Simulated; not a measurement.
System: MoS₂, space group P-3m1 (No. 164).

Structure:
```
CELL_PARAMETERS angstrom
3.22746 0.00000 0.00000
-1.61373 2.79507 0.00000
0.00000 0.00000 6.31247
ATOMIC_POSITIONS crystal
Mo 0.00000 0.00000 0.50000
S 0.66667 0.33333 0.74468
S 0.33333 0.66667 0.25532
```

Method: plane-wave DFT, no spin polarisation; energies at scaled volumes of the given cell, shape and fractions fixed, counted from the fit's minimum, third-order Birch-Murnaghan fit. Level: PBEsol.

- k mesh: 9×9×4
- occupations: Fermi–Dirac
- smearing width: 0.05 eV
- potentials: built-in PAW
- wave cutoff: 420 eV
- density cutoff: 1680 eV

Predict the energy against volume. The volume takes the values 17.84, 18.22, 18.60, 18.98, 19.36, 19.74, 20.12 Å³/atom.

A third-order Birch–Murnaghan fit gives V0 = 18.50 Å³/atom, B0 = 142 GPa and B′ = 4.4. The energy is 11.02 meV/atom at volume 17.84 Å³/atom and 53.98 meV/atom at 20.12 Å³/atom; the lowest computed point is at volume 18.60 Å³/atom (0.25 meV/atom), and no other minimum shows.

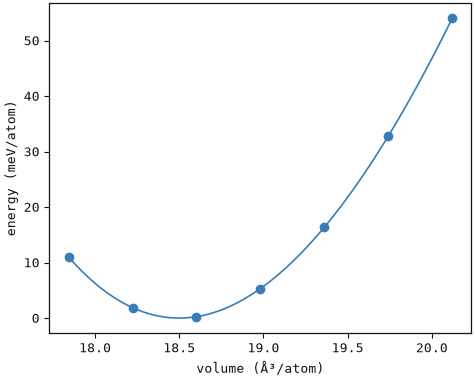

Caveats: the atomic fractions, and in a volume scan the shape, are frozen while scaling, which makes layered, chain and framework solids too stiff.

Run time: the PBEsol equation of state behind this (3 atoms in its input) took 15 s on 2 threads of Arm Neoverse N1. The host was shared with other jobs. The program was a development build.
